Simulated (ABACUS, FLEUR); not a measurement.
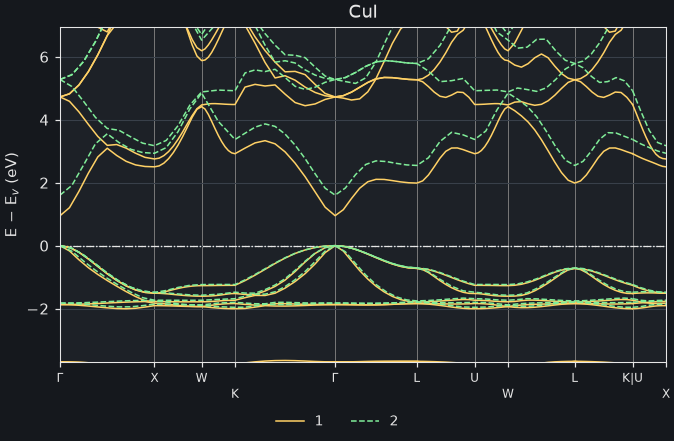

Band structures of zincblende CuI, space group F-43m (No. 216), 2 atoms in the primitive cell (cubic a = 6.063 Å), by two methods on the same cell. Each is counted from its own valence-band top.

**Which curve is which? The methods: SOGGA (ABACUS), r2SCAN (FLEUR).**

1 is SOGGA (ABACUS); 2 is r2SCAN (FLEUR). SOGGA (ABACUS) gives a gap of 0.95 eV along the path and r2SCAN (FLEUR) gives a gap of 1.61 eV along the path.

Settings. SOGGA (ABACUS): PseudoDojo NC SR 0.4.1 PBE standard, no spin polarisation, no spin-orbit coupling, 1252 eV cutoff, Fermi-Dirac smearing of 0.05 eV (ABACUS 3.10.1). r2SCAN (FLEUR): all-electron, no spin polarisation, no spin-orbit coupling, 8×8×8 k mesh, Fermi-Dirac smearing of 0.05 eV (FLEUR MaX-R8.1 (later development tree)).

The two runs differ in program as well. Spin-orbit coupling is left out, which matters for I. LDA, GGA and most meta-GGA functionals understate gaps. SOGGA (ABACUS): the density is read from an earlier self-consistent run, whose mesh may be coarse. SOGGA (ABACUS): the potentials were made for another functional. r2SCAN (FLEUR): the meta-GGA is that of a development version, with a GGA for the radial functions and cores and without core tails.

Wall time with 2 atoms in the input: r2SCAN band structure in FLEUR, 2.7 min on one thread of Arm Neoverse V2. Time covers all that its run computed. The hosts were shared with other jobs, which can slow a run.
